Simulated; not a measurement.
A periodic structure is given below.

```
CELL_PARAMETERS angstrom
5.28093 0.00000 0.00000
0.00000 5.28093 0.00000
0.00000 0.00000 5.28093
ATOMIC_POSITIONS crystal
Zr 0.00000 0.00000 0.00000
O 0.25000 0.75000 0.75000
O 0.25000 0.25000 0.75000
Zr 0.00000 0.50000 0.50000
O 0.25000 0.25000 0.25000
O 0.25000 0.75000 0.25000
Zr 0.50000 0.00000 0.50000
O 0.75000 0.75000 0.25000
O 0.75000 0.25000 0.25000
Zr 0.50000 0.50000 0.00000
O 0.75000 0.25000 0.75000
O 0.75000 0.75000 0.75000
```

Q: Interpret the file: composition, symmetry and coordination.

A: The material is ZrO2. The atoms follow space group Fm-3m (No. 225); the Bravais lattice is face-centred cubic. Among the common structure types it is fluorite (CaF₂ type). The cell comprises 4 formula units: 4 Zr, 8 O. Around each Zr lie eight O in a cubic arrangement at 2.29 Å. Each O has four Zr in a tetrahedral arrangement at 2.29 Å. Some metal-metal contacts may not be counted. The bonds build a three-dimensional framework.

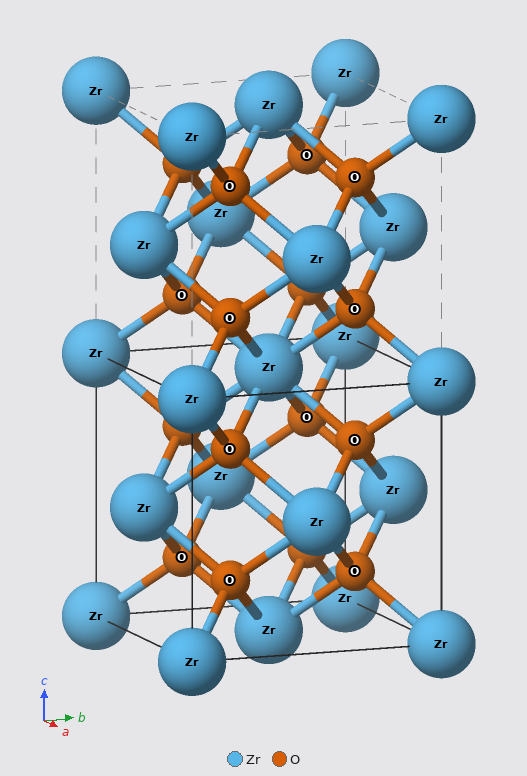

A ball-and-stick rendering, viewed slightly off an axis. A 1×1×2 array of cells is drawn; the conventional unit cell has the solid edges. Colours: zirconium blue, oxygen orange.

The structure was taken from a structure based on an entry of the Crystallography Open Database. The cell was then strained or its atoms displaced on purpose. A calculation with the program used it as input.

At this level of theory the cell isn't at rest (stretched, at -18 GPa), so its distances can differ from those at equilibrium, the more so the softer the solid.

Timing: a run of the PBE single point behind this (3 atoms in its input) took 1.2 s of wall time on one thread of Arm Neoverse V1. Launch command: `dft run input.yaml --threads 1 --pin off --max-ram 2560MiB --backend cpu --events-out ev --progress --plain --runs-dir out`. The host was shared, so the time is rough. The program was a development build.
